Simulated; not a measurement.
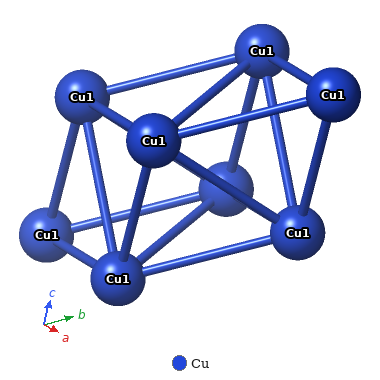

The system is Cu (Fm-3m, No. 225; 1 atom in the cell); the picture shows the reference structure. The cell is strained homogeneously, by one strain along x and y and another along z, with fractional coordinates fixed (x, y and z along the cube axes). The first coordinate is: strain along x and y; the second: strain along z. Grid: 5 × 5 points. All energies are given in meV/atom relative to the lowest grid point. The reference cell is the one listed in the database, not relaxed at this level. Method: DFT PBE, scalar-relativistic, plane waves, PAW. Settings: cutoff 420 eV, k-mesh 22×22×22, gaussian smearing 0.15 eV, no spin polarisation.

Its coordinates:

```yaml
crystal:
  lattice:
    - [0.00000, 1.80750, 1.80750]
    - [1.80750, 0.00000, 1.80750]
    - [1.80750, 1.80750, 0.00000]
  atoms:
    - { symbol: Cu, position: [0.00000, 0.00000, 0.00000] }
```

Range: strain along x and y from −5.0 to 5.0 %; strain along z from −5.0 to 5.0 %.

> What will the energy surface look like?

The lowest grid point is at strain along x and y = 0.0 %, strain along z = 0.0 %. It is the only kind of minimum in the scanned range. The highest grid point, strain along x and y = −5.0 %, strain along z = −5.0 %, lies 171 meV/atom above the lowest. Round the minimum the valley is strongly tilted: raising strain along x and y shifts the best value of strain along z downwards (coupling k₁₂/√(k₁₁k₂₂) about 0.7).

```csv
"strain along z ↓, strain along x and y →",−5.0,−2.5,0.0,2.5,5.0
5.0,44,10,10,36,82
2.5,58,11,1,18,57
0.0,82,22,0,7,37
−2.5,120,44,8,3,23
−5.0,171,77,26,7,16
```

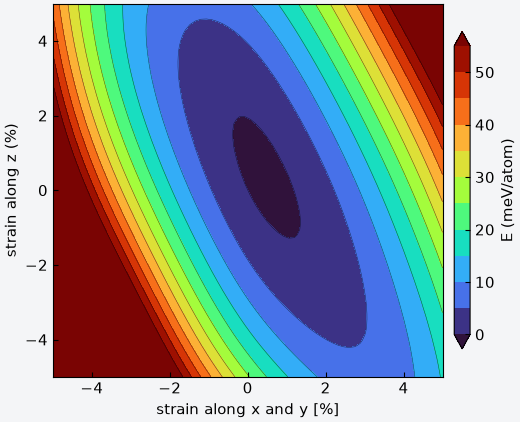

In the figure: filled contours, one colour for all values above the top of the scale. Between grid points the surface is interpolated.
